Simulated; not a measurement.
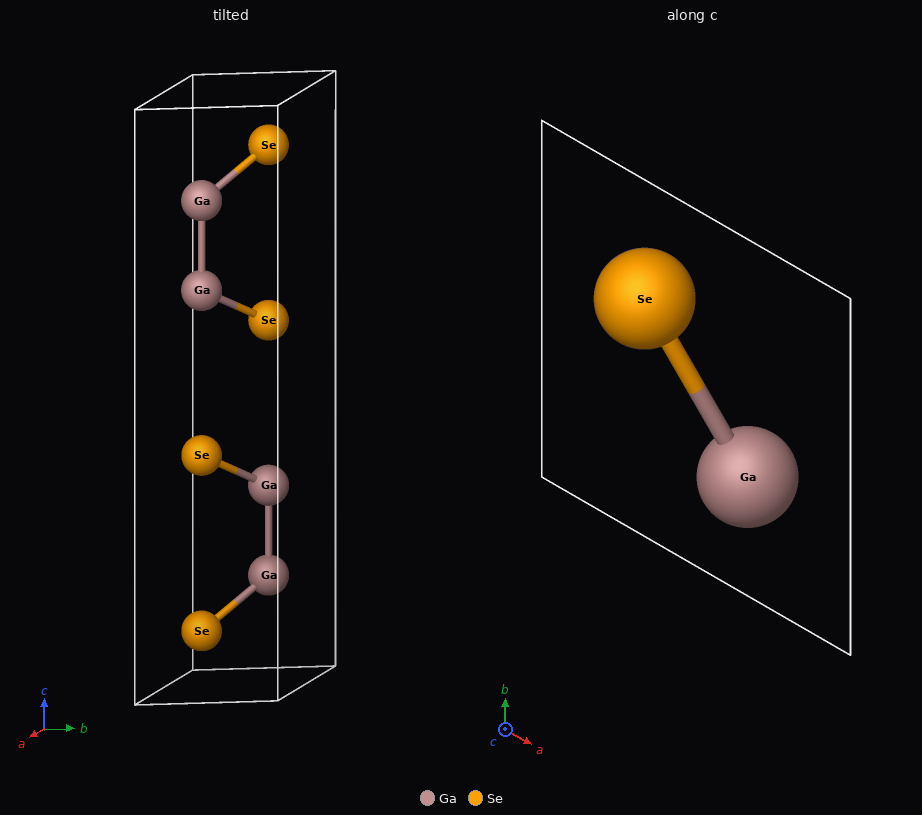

The crystal in a ball-and-stick representation, seen slightly off an axis and along the c axis. The wireframe shows the conventional unit cell.

GaSe, space group P6_3/mmc (No. 194), a = 3.754 Å, b = 3.754 Å, c = 16.114 Å, α = 90.00°, β = 90.00°, γ = 120.00°. It goes back to a structure as deposited in the Crystallography Open Database. Earlier steps of the study may have refined or changed the cell and positions. It was run through an electronic-structure code as a DFT input.

This one geometry was computed with an electronic-structure code (DFT, plane waves, PAW) at five levels of theory: r2SCAN, PBE, HSE06, PBE with spin-orbit coupling and PBE0.

**Which level gives the highest pressure at this volume, and what does that say about its equilibrium volume?**

Highest: PBE (3.0 GPa) and PBE with spin-orbit coupling (3.0 GPa), which points to the largest equilibrium volume. Lowest, with the smallest volume: r2SCAN (0.8 GPa), HSE06 (1.3 GPa) and PBE0 (1.1 GPa). Levels within 0.5 GPa of each other can't be told apart.

**How does the band gap change with the level of theory?**

PBE with spin-orbit coupling: a gap of 0.97 eV, direct; PBE: a gap of 0.99 eV, direct; r2SCAN: a gap of 1.50 eV, direct; HSE06: a gap of 1.88 eV, direct; PBE0: a gap of 2.50 eV, direct.

**Collect the results in a table.**

| level | cutoff (eV) | k-mesh of the run's cell | gap (eV) | pressure (GPa) |
| --- | --- | --- | --- | --- |
| r2SCAN | 500 | 12×12×2 | 1.50 | 0.8 |
| PBE | 420 | 12×12×2 | 0.99 | 3.0 |
| HSE06 | 420 | 6×6×2 | 1.88 | 1.3 |
| PBE with spin-orbit coupling | 420 | 12×12×2 | 0.97 | 3.0 |
| PBE0 | 420 | 6×6×2 | 2.50 | 1.1 |

Gaps are taken on the k-mesh, the band path or extra points of each run.

Timing: 5 timed runs behind this (inputs of 8 atoms) needed 17 s to 1.8 min of wall time each (median 21 s), on 2 threads of AMD EPYC 7R13 (Zen 3), plus one NVIDIA H100 GPU for 3 of the runs. Of these: PBE band structure, 18 s on 2 threads; r2SCAN single point, 21 s on 2 threads; PBE0 single point, 78 s on one NVIDIA H100 GPU, with 2 threads; HSE06 single point, 1.8 min on one NVIDIA H100 GPU, with 2 threads. Each time covers all that its run computed. The hosts were shared, and the program was a development build.
